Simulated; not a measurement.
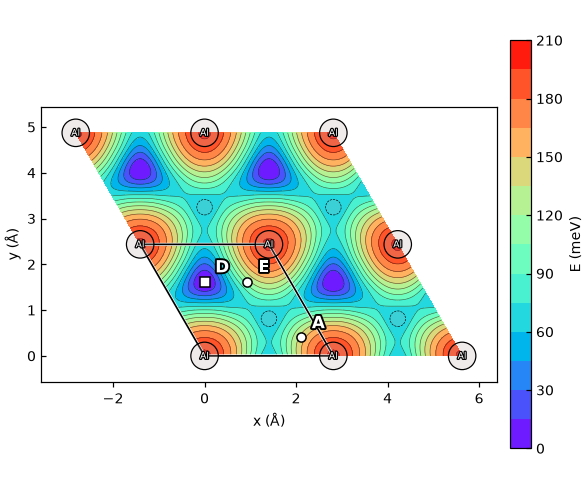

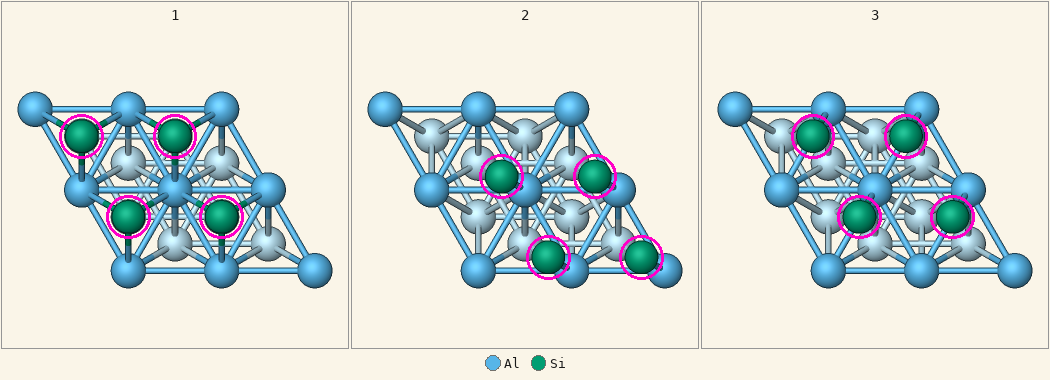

Si on an Al(001) slab cut from the P6_3/mmc phase, its upper half relaxed before the scan (8 atoms of substrate and one adsorbate in a 1 × 1 cell). 
- Si is moved over the surface cell; relaxed at each place: the height of the adsorbate's atoms; substrate rigid; the origin of the map has the adsorbate above Al8.
- Places are given modulo a cell vector. The map is drawn in real space over the plane of the surface.
- Grid: 6 × 6 points; 10 points were computed and 26 follow by symmetry.
- Energies: meV, counted from the lowest grid point.
- With one adsorbate in each 1 × 1 cell, its nearest image is 2.8 Å away, so neighbouring adsorbates interact.
- These are results of DFT LDA, scalar-relativistic, plane waves, PAW, not measurements. Settings: cutoff 420 eV, k-mesh 12×12×1, gaussian smearing 0.1 eV, no spin polarisation.

In the figure: filled contours, labelled circles for the atoms of the top layer and small ones for the second layer, the outline of one cell of the 2 × 2 shown, lettered points. Between grid points the surface is interpolated. The numbered pictures are the structures at these points, in random order. Rings mark the moved atoms.

Question: Which structure belongs to which point?

Answer: A is structure 2: (5/6, 1/6) of the cell vectors [nearest 1 Al at 2.54 Å], 140 meV; D is structure 1: a threefold hollow, (2/6, 4/6) of the cell vectors, 0 meV; E is structure 3: (4/6, 4/6) of the cell vectors [nearest 1 Al at 2.54 Å], 114 meV.

PAW datasets: the set soft_1.

The run behind this (9 atoms in its input) needed 13 min of wall time on one thread of AMD EPYC 7R43 (Zen 3). The command was `dft run input.yaml --threads 1 --pin off --max-ram 3072MiB --backend cpu --events-out ev --progress --plain --runs-dir out`. The host was shared, so the time is rough. The program was a development build.
